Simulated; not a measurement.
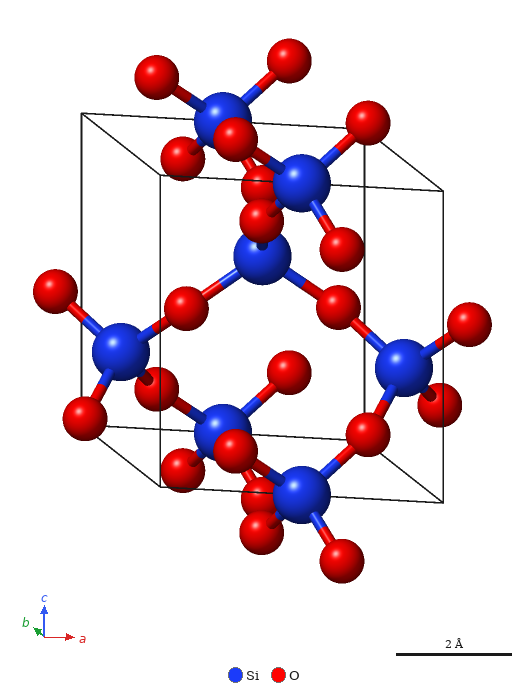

Reference structure: crystalline SiO$_{2}$ (set up in P6_422). The picture is a ball-and-stick view of the cell of the calculation, seen slightly off an axis.

These are results of DFT PBE, scalar-relativistic, plane waves, PAW, not measurements. (plane-wave cutoff 420 eV; k-point mesh 6 × 6 × 4; occupations gaussian; smearing width 0.02 eV; no spin polarisation)

Now this is done to it. The volume is changed by +3.0 %. The cell's shape and the atoms are relaxed at that volume.

The input:
```yaml
crystal:
  lattice:
    - [5.1559295149, 0.0, 0.0]
    - [-2.5779647574, 4.46516594, 0.0]
    - [0.0, 0.0, 5.6403478855]
  atoms:
    - { symbol: Si, position: [0.0, 0.5, 0.3333333333] }
    - { symbol: Si, position: [0.5, 0.5, 0.6666666667] }
    - { symbol: Si, position: [0.5, 0.0, 0.0] }
    - { symbol: O, position: [0.5839605948, 0.7919802974, 0.8333333333] }
    - { symbol: O, position: [0.7919802974, 0.5839605948, 0.5] }
    - { symbol: O, position: [0.7919802974, 0.2080197026, 0.1666666667] }
    - { symbol: O, position: [0.4160394052, 0.2080197026, 0.8333333333] }
    - { symbol: O, position: [0.2080197026, 0.4160394052, 0.5] }
    - { symbol: O, position: [0.2080197026, 0.7919802974, 0.1666666667] }
basis:
  ecutwfc: 420
kpoints:
  mp_grid: { grid: [6, 6, 4] }
hamiltonian:
  xc: pbe
scf:
  occupations: { method: gaussian, width: 0.02 }
output:
  forces: true
  stress: true
  eigenvalues: true
relax:
  adjacent_minimum: "off"
  f_tol: 0.01
  max_steps: 30
  cell: { stress_tol: 0.1, fix: [volume] }
```

Launched with:
```bash
dft run input.yaml --threads 2 --pin off --max-ram 5120MiB --backend cpu --events-out ev --progress --plain --runs-dir out
```

Predict the response.

Answer. The energy rises by 5.1 meV per atom. The pressure goes from 0.0 to −3.8 GPa. The gap on the k-mesh: 5.55 eV before, 5.38 eV after. The volume changes by +3.0 %, with a = b 5.105 → 5.158 Å (+1.0 %), c 5.585 → 5.635 Å (+0.9 %). The largest moves relative to the cell, 0.021 Å, are those of O4, O5, O6, O7, O8 and O9. O5 goes along [−1 −2 0]. Si stays in place. Some distances before and after: O–Si 1.623 → 1.634 Å. The space group stays P6_422 (No. 181).

Wall times with 9 atoms in the input: PBE cell relaxation, 23 s on 2 threads of AMD EPYC 7B13 (Zen 3); PBE fixed-volume relaxation, 30 s on 2 threads of Arm Neoverse N1. Each time covers all that its run computed. The hosts were shared with other jobs. The program was a development build.
